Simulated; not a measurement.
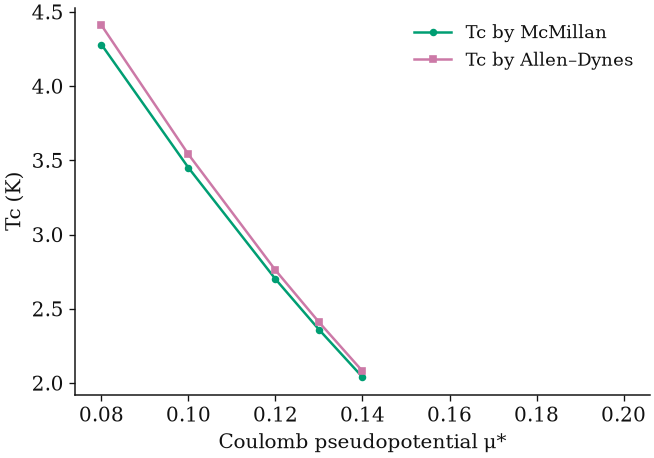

The picture above shows the Tc by McMillan and Tc by Allen–Dynes against Coulomb pseudopotential μ* for MoPt₂, space group Immm (No. 71).

Cell as given: a = 4.776 Å, b = 4.776 Å, c = 4.776 Å, α = 146.59°, β = 131.39°, γ = 60.27°; 3 atoms.

How it was computed, with an electronic-structure code: plane-wave density functional theory, PAW datasets, Methfessel-Paxton smearing 0.2 eV: electron-phonon coupling from a displaced supercell and closed forms of the transition temperature against the Coulomb pseudopotential; spin fluctuations left out. Level: PBEsol, no spin polarisation.

```csv
setting,value
PAW set,soft_2
wave cutoff,420 eV
k mesh,14×14×14
supercell,"(2, 2, 2)"
fine mesh,28×28×28
```

The points at Coulomb pseudopotential μ* 0.16 and 0.20 are left out of the plot. What values does the calculation give there?

```
Coulomb pseudopotential μ*  Tc by McMillan (K)  Tc by Allen–Dynes (K)
                      0.16                1.48                   1.51
                      0.20                0.65                   0.66
```

Keep in mind: no spin-orbit coupling, which matters for these elements; not converged in the fine mesh; small supercell, couplings not converged in it.

Run time: the PBEsol phonon run behind this took 55 min of wall time on 8 threads of Intel Xeon at 2.5 GHz (Skylake/Cascade Lake), with a peak memory of 10 GiB. The command was `dft run input.yaml --threads 8 --pin off --max-ram 15360MiB --backend cpu --events-out ev --progress --plain --runs-dir out`. The host was shared, and the program was a development build.
